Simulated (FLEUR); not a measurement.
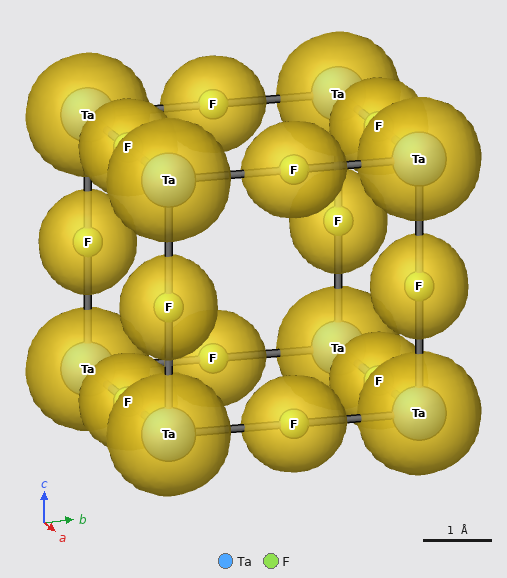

Figure. TaF$_{3}$. Isosurface of the total electron density at 1 e/Å³ (yellow), seen slightly off an axis. Sticks mark near contacts.

Space group Pm-3m.

These are results of FLEUR, Kohn-Sham DFT of a periodic cell, PBE, all-electron, not measurements.

The calculation treats all electrons.

```
Ta F
1.0
     3.90120    0.00000    0.00000
     0.00000    3.90120    0.00000
     0.00000    0.00000    3.90120
Ta F
1 3
Direct
  0.00000 0.00000 0.00000
  0.00000 0.00000 0.50000
  0.00000 0.50000 0.00000
  0.50000 0.00000 0.00000
```

> Which contacts does the surface bridge?

At this value the density breaks into separate islands. It bridges none of the near contacts. It is pinched off along the shortest Ta–F (1.95 Å) contacts. On the grid the lowest density along these lines, outside the cores, is 0.76 e/Å³ (Ta–F, 1.95 Å).

Run time: the PBE single point behind this (4 atoms in its input) took 4.4 min of wall time on one thread of Arm Neoverse V1. Command: `inpgen -f crystal.txt -profile fastHighL; fleur_MPI`. The host was shared with other jobs.
